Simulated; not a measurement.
## Density-of-states calculation of YbInCu$_{4}$ (part 1 of 2)

- system: YbInCu$_{4}$ (F-43m, 6 atoms in the cell)
- method: DFT PBE, spin-orbit coupling, plane waves, PAW

The structure derives from an entry of the Crystallography Open Database. Figures and captions count atoms from 1; the log counts them from 0 in places.

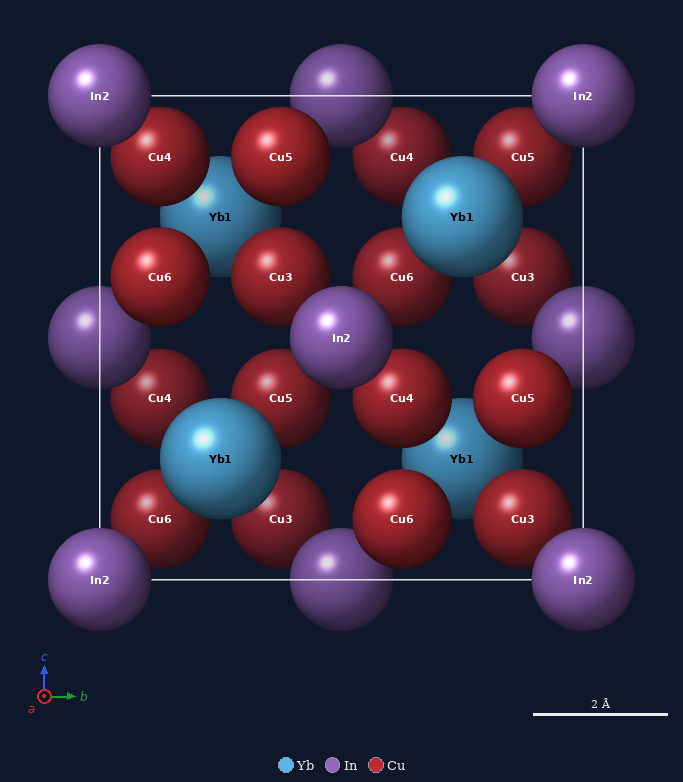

*The input geometry (spheres-only view of the cell 4 times as large as that of the calculation, set on its symmetry axes, along the a axis; atoms are numbered from 1 in the order of the input).*

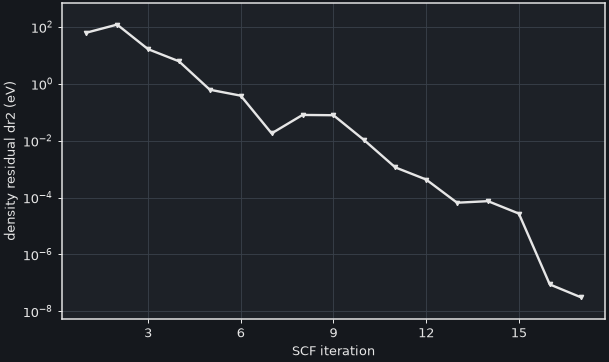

*Convergence of the self-consistent field: density residual dr2 against the SCF iteration.*

The residual comes down, with one marked jump up, by a factor of about 4, at step 8.

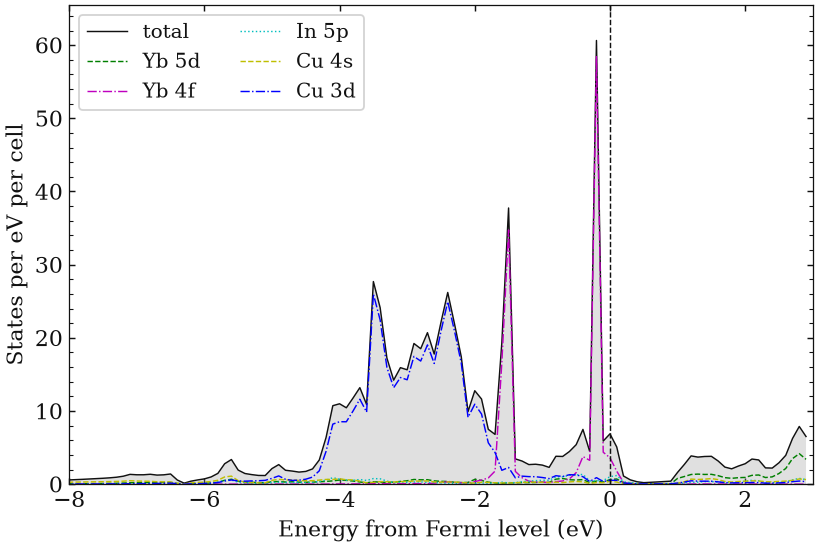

*Density of states (projected on Löwdin-orthogonalised atomic shells), with energies from the Fermi level.*

There are states at the Fermi level: a metal at this level of theory.

The input that produced these results follows, with the program's output.

### Input file
```yaml
crystal:
  lattice:
    - [0.0, 3.6253165522, 3.6253165522]
    - [3.6253165522, 0.0, 3.6253165522]
    - [3.6253165522, 3.6253165522, 0.0]
  atoms:
    - { symbol: Yb, position: [0.25, 0.25, 0.25] }
    - { symbol: In, position: [0.0, 0.0, 0.0] }
    - { symbol: Cu, position: [0.6254425404, 0.6254425404, 0.6254425404] }
    - { symbol: Cu, position: [0.1236723787, 0.6254425404, 0.6254425404] }
    - { symbol: Cu, position: [0.6254425404, 0.6254425404, 0.1236723787] }
    - { symbol: Cu, position: [0.6254425404, 0.1236723787, 0.6254425404] }
basis:
  ecutwfc: 420
  ecutrho_ratio: 4
kpoints:
  mp_grid: { grid: [10, 10, 10] }
hamiltonian:
  xc: pbe
scf:
  occupations: { method: gaussian, width: 0.05 }
output:
  forces: true
  stress: true
  eigenvalues: true
  populations: true
  hubbard: { sites: [{ species: Yb, l: f }] }
  dos: { projected: true, de: 0.02 }
magnetization:
  noncollinear: true
  spin_orbit: true
```

Command:
```bash
dft run input.yaml --threads 2 --pin off --max-ram 5120MiB --backend cpu --events-out ev --progress --plain --runs-dir out
```

### Log
```
Yb: projections on atomic orbitals take those of the free atom [Kr 4d10] 4f14 5s2 5p6 5d0 6s2, of charge +0.00 (hamiltonian.pseudopotentials.projection_atoms); the dataset's partial waves leave at most 1.3e-4 of an orbital's norm unspanned inside its sphere
Engine: dft, x86_64-unknown-linux-gnu
Pseudopotentials: kind: paw_fr
Pseudopotential: Yb, paw_fr, valence charge 24, recommended cutoff 420 eV (normal), Yb.paw#standard-fr
Pseudopotential: In, paw_fr, valence charge 13, recommended cutoff 420 eV (normal), In.paw#standard-fr
Pseudopotential: Cu, paw_fr, valence charge 19, recommended cutoff 420 eV (normal), Cu.paw#standard-fr
Functional definition: PBE
  parameter kappa = 0.804
  parameter beta = 0.06672455060314922
  exchange = pbe_x(kappa = kappa, mu = beta*pi^2/3)
  correlation = pbe_c(beta = beta)
non-collinear run that drives no moment, with spin-orbit: no starting moment large enough to seed its density (crystal.atoms[].spin), no starting occupations that ask for one, no magnetisation constraint and no magnetic field, so the semilocal B_xc is pinned to zero
Crystal: 6 atoms, lattice volume = 95.294 Å³
Basis set: ecut = 420 eV, 1837 PW (Γ), exchange–correlation on 72×72×72 points (8 copies of the dense FFT grid, shifted against one another)
Bands: 136, of which v1, the nominal top of the filled ones, is band 113 counted from 1 (112 counted from 0)
Symmetry: 24 space group operations + 24 with time reversal
Magnetic group: BNS 216.75 (UNI 1577), of the structure as read, at distance tolerance 4.6e-5 Å
k-points: 47 of 1000 (time reversal used)
Projection manifold: j_resolved (fully-relativistic pseudo-atomic orbitals)
Non-local potential: Yb, projectors of the file, l = 0: 3, l = 1: 4, l = 2: 4, l = 3: 6
Non-local potential: In, projectors of the file, l = 0: 2, l = 1: 4, l = 2: 4, l = 3: 4
Non-local potential: Cu, projectors of the file, l = 0: 3, l = 1: 4, l = 2: 6, l = 3: 2
PAW form: soft (Blöchl's): semilocal exchange-correlation on the pseudo side does not see the compensation charge
PAW one-centre angular grid: Yb, 590 points (default); XC on 64 Gauss nodes
PAW one-centre angular grid: In, 590 points (default); XC on 64 Gauss nodes
PAW one-centre angular grid: Cu, 590 points (default); XC on 64 Gauss nodes
Initial density: superposition of atomic densities (chi_scale 0.1, normalization cell, long waves kept (reshape's long-wave potential 0.00 eV rms))
Initial wavefunctions: pseudopotential atomic-orbital guess
Functional: x = pbe(κ = 0.804, μ = 0.2195149727645171), c = pbe(β = 0.06672455060314922)
SCF iter   1: F=—  HF=-45920.933418 eV  |F-HF|=—  |Δ(HF+E_count)|=         —  Δρ=2.98e-1  dr2=6.31e1  dr2_m=0.00e0 (ungated)  ethr=3.10e-3  |M|=0.00e0 ∫|m|=0.00e0 μB  |m|>n=0.0e0 m-floor=0.0e0 τ_xc=0.0e0  β_m=0.30  ⟨swp⟩=6.9  Hψ=32589  notcnv=0  defer=276
preconditioner: auto → Kerker (q_TF=auto, 2.807 Å⁻¹)  [metal: Δε(μ)=0.009 eV  Ē_g=9.627 eV  σ=0.050 eV  W_gap=0.10  n_scr=26 (ndim 8)  ℏωp=33.8 eV  f_vac=0.000  D(μ)=5.03/eV (n_scr^D=58)]
spin=Noncollinear: Kerker preconditioning applied to the charge; magnetization (m_x, m_y, m_z) channels mix plain (no charge-response kernel on spin).
SCF iter   2: F=—  HF=-45919.094808 eV  |F-HF|=—  |Δ(HF+E_count)|=    1.84e0  Δρ=3.66e-1  dr2=1.22e2  dr2_m=0.00e0 (ungated)  ethr=3.10e-3  |M|=0.00e0 ∫|m|=0.00e0 μB  |m|>n=0.0e0 m-floor=0.0e0 τ_xc=0.0e0  β_m=0.17  ⟨swp⟩=3.5  Hψ=16746  notcnv=0  defer=718  recentre
SCF iter   3: F=—  HF=-45917.947361 eV  |F-HF|=—  |Δ(HF+E_count)|=    1.15e0  Δρ=1.40e-1  dr2=1.67e1  dr2_m=0.00e0 (ungated)  ethr=3.10e-3  |M|=0.00e0 ∫|m|=0.00e0 μB  |m|>n=0.0e0 m-floor=0.0e0 τ_xc=0.0e0  β_m=0.19  ⟨swp⟩=3.5  Hψ=16553  notcnv=0  defer=554
SCF iter   4: F=—  HF=-45916.060438 eV  |F-HF|=—  |Δ(HF+E_count)|=    1.89e0  Δρ=8.23e-2  dr2=6.25e0  dr2_m=0.00e0 (ungated)  ethr=3.10e-3  |M|=0.00e0 ∫|m|=0.00e0 μB  |m|>n=0.0e0 m-floor=0.0e0 τ_xc=0.0e0  β_m=0.59  ⟨swp⟩=2.3  Hψ=10311  notcnv=0  defer=760
SCF iter   5: F=—  HF=-45914.358179 eV  |F-HF|=—  |Δ(HF+E_count)|=    1.70e0  Δρ=2.76e-2  dr2=6.24e-1  dr2_m=0.00e0 (ungated)  ethr=3.10e-3  |M|=0.00e0 ∫|m|=0.00e0 μB  |m|>n=0.0e0 m-floor=0.0e0 τ_xc=0.0e0  β_m=0.58  ⟨swp⟩=3.6  Hψ=12352  notcnv=0  defer=779
SCF iter   6: F=—  HF=-45914.295265 eV  |F-HF|=—  |Δ(HF+E_count)|=   6.29e-2  Δρ=2.15e-2  dr2=3.86e-1  dr2_m=0.00e0 (ungated)  ethr=5.52e-4  |M|=0.00e0 ∫|m|=0.00e0 μB  |m|>n=0.0e0 m-floor=0.0e0 τ_xc=0.0e0  β_m=0.79  ⟨swp⟩=2.1  Hψ=12900  notcnv=0  defer=758
SCF iter   7: F=—  HF=-45914.303738 eV  |F-HF|=—  |Δ(HF+E_count)|=   8.47e-3  Δρ=6.14e-3  dr2=1.82e-2  dr2_m=0.00e0 (ungated)  ethr=3.41e-4  |M|=0.00e0 ∫|m|=0.00e0 μB  |m|>n=0.0e0 m-floor=0.0e0 τ_xc=0.0e0  β_m=0.89  ⟨swp⟩=2.0  Hψ=6708  notcnv=0  defer=758
SCF iter   8: F=—  HF=-45914.310363 eV  |F-HF|=—  |Δ(HF+E_count)|=   6.63e-3  Δρ=8.83e-3  dr2=8.10e-2  dr2_m=0.00e0 (ungated)  ethr=1.61e-5  |M|=0.00e0 ∫|m|=0.00e0 μB  |m|>n=0.0e0 m-floor=0.0e0 τ_xc=0.0e0  β_m=0.89  ⟨swp⟩=2.4  Hψ=12561  notcnv=0  defer=756
SCF iter   9: F=—  HF=-45914.310740 eV  |F-HF|=—  |Δ(HF+E_count)|=   3.77e-4  Δρ=8.66e-3  dr2=7.91e-2  dr2_m=0.00e0 (ungated)  ethr=1.61e-5  |M|=0.00e0 ∫|m|=0.00e0 μB  |m|>n=0.0e0 m-floor=0.0e0 τ_xc=0.0e0  β_m=0.45  ⟨swp⟩=1.3  Hψ=6046  notcnv=0  defer=756
SCF iter  10: F=—  HF=-45914.308016 eV  |F-HF|=—  |Δ(HF+E_count)|=   2.72e-3  Δρ=3.07e-3  dr2=1.04e-2  dr2_m=0.00e0 (ungated)  ethr=1.61e-5  |M|=0.00e0 ∫|m|=0.00e0 μB  |m|>n=0.0e0 m-floor=0.0e0 τ_xc=0.0e0  β_m=0.49  ⟨swp⟩=1.3  Hψ=5892  notcnv=0  defer=756
SCF iter  11: F=—  HF=-45914.307499 eV  |F-HF|=—  |Δ(HF+E_count)|=   5.17e-4  Δρ=1.08e-3  dr2=1.16e-3  dr2_m=0.00e0 (ungated)  ethr=9.16e-6  |M|=0.00e0 ∫|m|=0.00e0 μB  |m|>n=0.0e0 m-floor=0.0e0 τ_xc=0.0e0  β_m=0.57  ⟨swp⟩=1.3  Hψ=5681  notcnv=0  defer=756
SCF iter  12: F=—  HF=-45914.307449 eV  |F-HF|=—  |Δ(HF+E_count)|=   5.00e-5  Δρ=6.92e-4  dr2=4.33e-4  dr2_m=0.00e0 (ungated)  ethr=1.03e-6  |M|=0.00e0 ∫|m|=0.00e0 μB  |m|>n=0.0e0 m-floor=0.0e0 τ_xc=0.0e0  β_m=0.55  ⟨swp⟩=2.0  Hψ=10373  notcnv=0  defer=756
SCF iter  13: F=—  HF=-45914.307442 eV  |F-HF|=—  |Δ(HF+E_count)|=   6.58e-6  Δρ=2.81e-4  dr2=6.62e-5  dr2_m=0.00e0 (ungated)  ethr=3.83e-7  |M|=0.00e0 ∫|m|=0.00e0 μB  |m|>n=0.0e0 m-floor=0.0e0 τ_xc=0.0e0  β_m=0.77  ⟨swp⟩=1.3  Hψ=5727  notcnv=0  defer=756
SCF iter  14: F=—  HF=-45914.307358 eV  |F-HF|=—  |Δ(HF+E_count)|=   8.44e-5  Δρ=2.80e-4  dr2=7.52e-5  dr2_m=0.00e0 (ungated)  ethr=5.86e-8  |M|=0.00e0 ∫|m|=0.00e0 μB  |m|>n=0.0e0 m-floor=0.0e0 τ_xc=0.0e0  β_m=0.63  ⟨swp⟩=2.4  Hψ=9589  notcnv=0  defer=756
SCF iter  15: F=—  HF=-45914.307355 eV  |F-HF|=—  |Δ(HF+E_count)|=   2.74e-6  Δρ=1.67e-4  dr2=2.75e-5  dr2_m=0.00e0 (ungated)  ethr=5.86e-8  |M|=0.00e0 ∫|m|=0.00e0 μB  |m|>n=0.0e0 m-floor=0.0e0 τ_xc=0.0e0  β_m=0.82  ⟨swp⟩=1.0  Hψ=5642  notcnv=0  defer=756
SCF iter  16: F=—  HF=-45914.307354 eV  |F-HF|=—  |Δ(HF+E_count)|=   1.11e-6  Δρ=9.55e-6  dr2=8.86e-8  dr2_m=0.00e0 (ungated)  ethr=8.85e-11  |M|=0.00e0 ∫|m|=0.00e0 μB  |m|>n=0.0e0 m-floor=0.0e0 τ_xc=0.0e0  β_m=0.78  ⟨swp⟩=12.5  Hψ=41896  notcnv=0
SCF iter  17: F=-45914.307354 eV  HF=-45914.307354 eV  |F-HF|=1.62e-8  |Δ(HF+E_count)|=   1.11e-8  Δρ=5.44e-6  dr2=3.15e-8  dr2_m=0.00e0 (ungated)  ethr=7.84e-11  |M|=0.00e0 ∫|m|=0.00e0 μB  |m|>n=0.0e0 m-floor=0.0e0 τ_xc=0.0e0  ⟨swp⟩=4.0  Hψ=19804  notcnv=0
SCF 1 converged in 17 iterations: F = -45914.307354 eV  dr2 = 3.15e-8
  greatest PAW one-centre occupation: 1.000 electrons in one spin orbital (limit 2), on the Cu atom at site 4 (counted from 0), in its partial waves of l = 0
SCF converged after 17 iterations
Magnetization: |M| = 0.0000 μB,  M = (+0.0000, +0.0000, +0.0000) μB
Absolute magnetization: 0.0000 μB (∫|m|)
  site 0: m = (+0.0000, +0.0000, +0.0000) μB, |m| = 0.0000 μB  (R = 1.24 Å)
  site 1: m = (+0.0000, +0.0000, +0.0000) μB, |m| = 0.0000 μB  (R = 1.24 Å)
  site 2: m = (+0.0000, +0.0000, +0.0000) μB, |m| = 0.0000 μB  (R = 1.05 Å)
  site 3: m = (+0.0000, +0.0000, +0.0000) μB, |m| = 0.0000 μB  (R = 1.05 Å)
  site 4: m = (+0.0000, +0.0000, +0.0000) μB, |m| = 0.0000 μB  (R = 1.05 Å)
  site 5: m = (+0.0000, +0.0000, +0.0000) μB, |m| = 0.0000 μB  (R = 1.05 Å)
Free energy (F): -45914.307354 eV
Harris-Foulkes:  -45914.307354 eV  (|F-HF|=1.62e-8)
Internal energy: -45914.300366 eV  (E = F + TS)
E sigma→0 (E₀):  -45914.303860 eV
Entropy (-TS):   -0.006988 eV (-1.165 meV/atom)
Fermi energy:    15.345851 eV
--- Per-component energies (eV) ---
  E_band       = -1403.911413
  E_kinetic    = 1806.078881
  E_local      = -24361.073671  (includes V_loc(G=0)·N_el)
  E_nonlocal   = 2455.418086
  E_hartree    = 10722.652127
  E_xc         = -740.813220
  E_vxc        = -770.202619  (∫ρ·V_xc dr)
  E_paw        = -18169.740890  (= ΣΔE_a)
  E_vpaw       = -1979.435049  (= ΣTr[D̂ρ^β])
  E_aug_tail   = 0.001135  (compensation charges beyond the density's cutoff)
  E_ewald      = -17626.822814
  E_smearing   = -0.006988  (= −TS)
  E_closure    = 0.000000  (closes the sum)
  Σ components = -45914.307354   (vs F -45914.307354, Δ=0.00e0)
```

Cost: a run of the PBE single point with spin-orbit coupling behind this (6 atoms in its input) needed 1.9 min (wall time) on 2 threads of Intel Xeon 6975P-C (Granite Rapids), with a peak memory of 1.6 GiB. The host was shared, so the time is rough. The program was a development build.
